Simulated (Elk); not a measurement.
**A series of single points on CaO**

System: CaO (Fm-3m, 2 atoms in the cell).
Method: Kohn-Sham DFT of a periodic cell, LDA, APW+lo converged, no spin polarisation (Elk 11.2.3 (patched build)).

The 7 runs differ only in the geometry, by an even scaling of the cell at fixed fractional positions. The structure derives from a Materials Project entry.

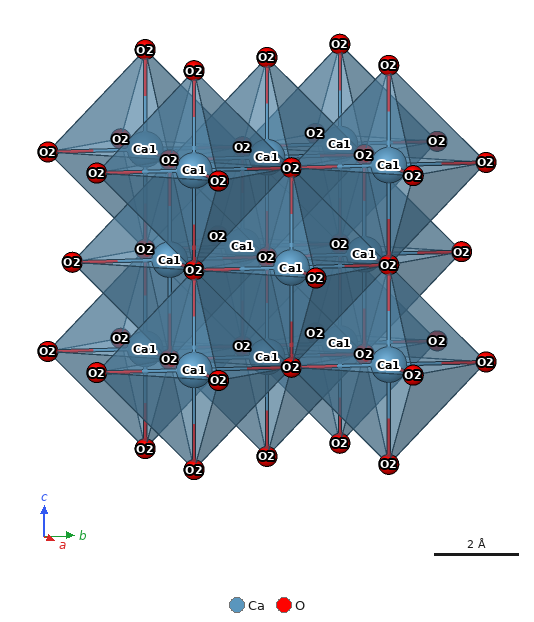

Figure 1. The structure of run 4 (polyhedral view of the cell 4 times as large as that of the calculation, set on its symmetry axes, seen slightly off an axis; polyhedra are completed across the faces of the cell; atoms are numbered from 1 in the order of the input). An atom can appear more than once, as a periodic image.

**Input of run 4**
```
tasks
  0

xctype
  3

rgkmax
  10.0

gmaxvr
  20.0

lmaxapw
  10

lmaxo
  8

nrmtscf
  1.5

nxlo
  2

lorbcnd
  .true.

nempty
  8

epspot
  1e-06

epsengy
  1e-05

maxscl
  120

stype
  3

swidth
  0.001837466

tforce
  .true.

sppath
  './'

avec
  0.00000000000 4.54206199072 4.54206199072
  4.54206199072 0.00000000000 4.54206199072
  4.54206199072 4.54206199072 0.00000000000

atoms
  2
  'Ca.in'
  1
  0.0000000000 0.0000000000 0.0000000000   0.000 0.000 0.000
  'O.in'
  1
  0.5000000000 0.5000000000 0.5000000000   0.000 0.000 0.000

ngridk
  10 10 10
```

Command:
```bash
OMP_NUM_THREADS=2 elk
```

Run 2 differs from it as follows:
```diff
-  0.00000000000 4.54206199072 4.54206199072
-  4.54206199072 0.00000000000 4.54206199072
-  4.54206199072 4.54206199072 0.00000000000
+  0.00000000000 4.48067524951 4.48067524951
+  4.48067524951 0.00000000000 4.48067524951
+  4.48067524951 4.48067524951 0.00000000000
```

**Results, with one run withheld**

| run | volume per atom (Å³) | free energy per atom, from the lowest run given (meV) | gap on the mesh (eV) |
| --- | --- | --- | --- |
| 1 | 13.052 | 0.00 | 3.45 |
| 2 | 13.330 | ? | ? |
| 3 | 13.608 | 9.16 | 3.47 |
| 4 | 13.886 | 19.61 | 3.48 |
| 5 | 14.163 | 33.43 | 3.49 |
| 6 | 14.441 | 50.22 | 3.50 |
| 7 | 14.719 | 69.69 | 3.50 |

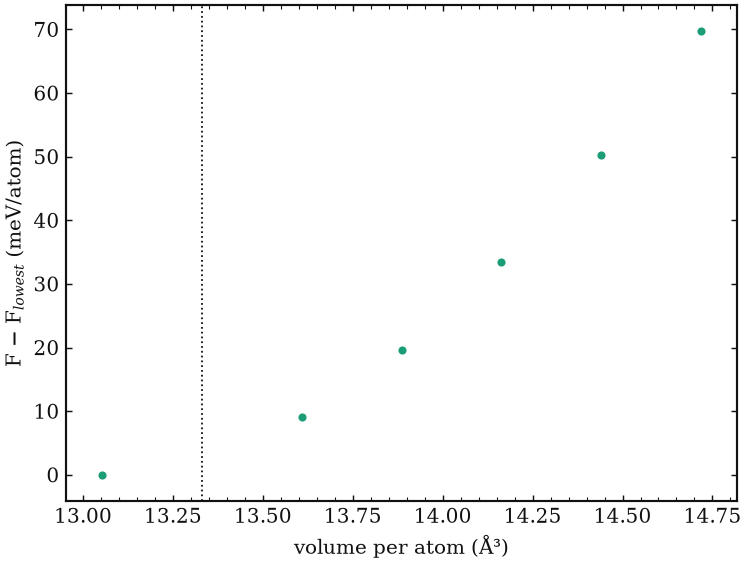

Figure 2. Free energy per atom of the runs given; the dotted line marks run 2.

Fit the runs given and predict run 2.

A cubic polynomial in V^(−2/3) (the Birch–Murnaghan form), fitted to the 6 runs given, misses them by at most 0.02 meV per atom. With x = V^(−2/3) − 0.17248 Å⁻², it reads F = 23.012 − 5723.8 x + 3.5147e+05 x² + 5.5283e+05 x³ (meV per atom). At run 2 it gives 2.45 meV per atom, and the run itself gives 2.48. The fit has no minimum inside this range. The gap on the mesh goes, without turning, from 3.45 eV in run 1 to 3.50 eV in run 7; run 2 has 3.46 eV. These are gaps of this functional on this mesh, which can miss the band edges; they aren't the measured gap.

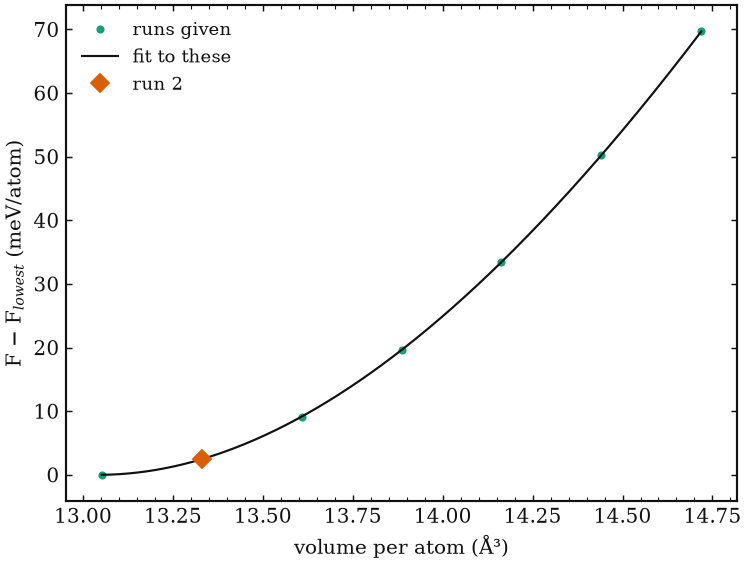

Figure 3. The fit and the withheld run.

**End of the output (run 2)**
```
[...]



Charges :
 core                        :    12.00000000
 valence                     :    16.00000000
 interstitial                :    1.990583582
 muffin-tins (core leakage)
  species : 1 (Ca)
   atom 1                    :    18.33240385     ( -0.7286125161E-06)
  species : 2 (O)
   atom 1                    :    7.677012573     ( -0.9496274012E-06)
 total in muffin-tins        :    26.00941642
 total calculated charge     :    27.99989073
 total charge                :    28.00000000
 error                       :   0.1092728148E-03

┌──────────────────────────────┐
│ Self-consistent loop stopped │
└──────────────────────────────┘

Wrote STATE.OUT

Forces :
 species :    1 (Ca)
  atom :    1
   Hellmann-Feynman          :    -0.00000000    0.00000000    0.00000000
   IBS                       :     0.00000000   -0.00000000   -0.00000000
   total force               :    -0.00000000   -0.00000000   -0.00000000
   total magnitude           :     0.00000000
 species :    2 (O)
  atom :    1
   Hellmann-Feynman          :    -0.00000000    0.00000000    0.00000000
   IBS                       :     0.00000000   -0.00000000   -0.00000000
   total force               :     0.00000000    0.00000000    0.00000000
   total magnitude           :     0.00000000
```

Run times: 7 timed runs behind this (LDA equation of state; inputs of 2 atoms) took 44 to 50 s of wall time each (median 46 s), on 2 threads of Arm Neoverse V1. The hosts were shared with other jobs, which can slow a run.
